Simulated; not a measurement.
System: Cr₂GaC.

Space group P6_3/mmc; the calculation finds a residual pressure of about 4 GPa at this fixed cell; computed without spin polarisation. The cell comes from a database of computed structures, not from a measurement.

```xyz
8
Lattice="2.8435 0.0000 0.0000 -1.4217 2.4625 0.0000 0.0000 0.0000 12.4211" Properties=species:S:1:pos:R:3 pbc="T T T"
Cr    0.0000    1.6417    1.0626
Cr    1.4217    0.8208    7.2732
Cr    1.4217    0.8208   11.3585
Cr    0.0000    1.6417    5.1479
Ga    0.0000    1.6417    9.3158
Ga    1.4217    0.8208    3.1053
C     0.0000    0.0000    6.2106
C     0.0000    0.0000    0.0000
```

Computed with an electronic-structure code, DFT PBE, scalar-relativistic, plane waves, PAW.

> How does the converged density differ from a superposition of free atoms?

C–Cr (1.96 Å): Δρ is +0.1 e/Å³ at the midpoint (close to a masked core, so read it with care).
Cr–Ga (2.62 Å): Δρ is +0.05 e/Å³ at the midpoint.
Cr–Cr (2.69 Å): Δρ is +0.04 e/Å³ at the midpoint.
Ga–Ga (2.84 Å): Δρ is about zero at the midpoint.
Over the whole cell, outside the masked cores, the largest gain, 0.14 e/Å³, lies 0.7 Å from a carbon nucleus and 1.2 Å from a chromium one, and the largest loss lies at the edge of the masked core of Cr.
In all about 0.28 e an atom is rearranged against the free atoms.

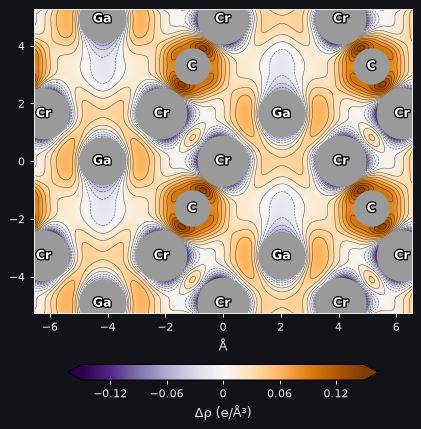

Computed deformation density: a map on the (110) plane of the conventional cell, with grey discs over the atomic cores.

Cores are masked to 0.9 Å (Cr), 0.8 Å (Ga) and 0.6 Å (C).

Core electrons are frozen (PAW), so the fields are smoothed inside the atomic spheres.

Cost of the run: 75 s on 2 threads of Arm Neoverse N1 (shared host), peak memory 0.57 GiB.
